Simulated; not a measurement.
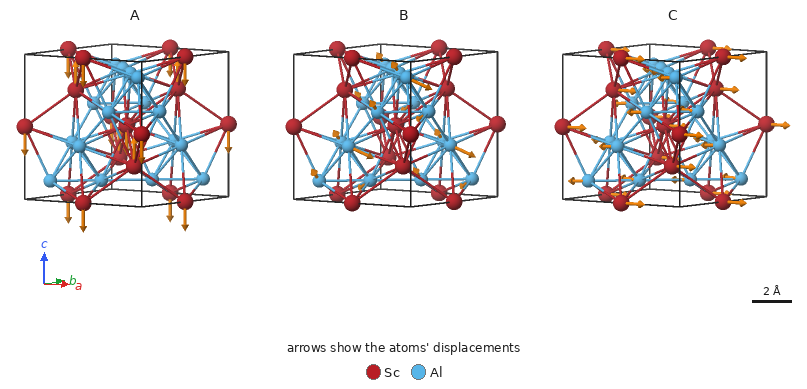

Modes of crystalline ScAl2, space group Fd-3m (No. 227), at the zone centre (one member of each degenerate set). The orange arrows give the relative displacements of the atoms. A ball-and-stick model of the conventional cell (4 times the calculation's cell), seen from a free direction. Lengths and directions refer to the drawn axes.

All numbers below come from DFT PBEsol, scalar-relativistic, plane waves, PAW.

Which are infrared-active and which Raman-active?

Answer. A is T₂g, Raman-active by symmetry (197 cm⁻¹). B is T₂u, silent by symmetry (neither infrared- nor Raman-active) (160 cm⁻¹). C is T₁u, infrared-active by symmetry (204 cm⁻¹). The crystal has a centre of inversion, so no mode is both. In a metal the free carriers screen the infrared response.

Cost: the PBEsol phonon run behind this took 89 s on 2 threads of Arm Neoverse V1, with a peak memory of 1.2 GiB. The host was shared with other jobs. The program was a development build.
